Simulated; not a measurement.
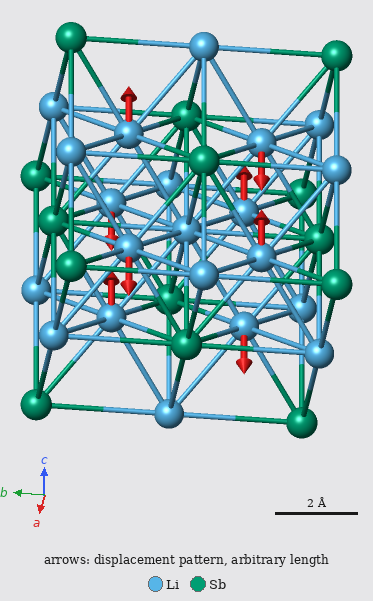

One vibrational mode of solid Li3Sb at the zone centre. Displacements are drawn as red arrows; their common scale and sign are arbitrary. A ball-and-stick model of the conventional cell (4 times the calculation's cell), seen from a free direction. Lengths and directions refer to the drawn axes.

Level of theory: DFT PBE, scalar-relativistic, plane waves, PAW. Settings: plane-wave cutoff 420 eV; k-point mesh 8 × 8 × 8; occupations gaussian; smearing width 0.05 eV; no spin polarisation.

Frequencies are those without the non-analytic (LO–TO) term.

Q: What mode is this, and where does it lie in the spectrum?

A: This is the T₂g mode (triply degenerate; one member of the set is drawn) at 328 cm⁻¹, optical level 2 of 3, counted from below, Raman-active by symmetry. The Li (4b) and Sb atoms stay at rest; all motion is along c; atoms of one kind move against one another, with no net shift of their sublattice.

The PBE phonon run behind this took 5.7 s of wall time on 2 threads of Intel Xeon 6975P-C (Granite Rapids), with a peak memory of 0.54 GiB. The host was shared, so the time is rough. The program was a development build.
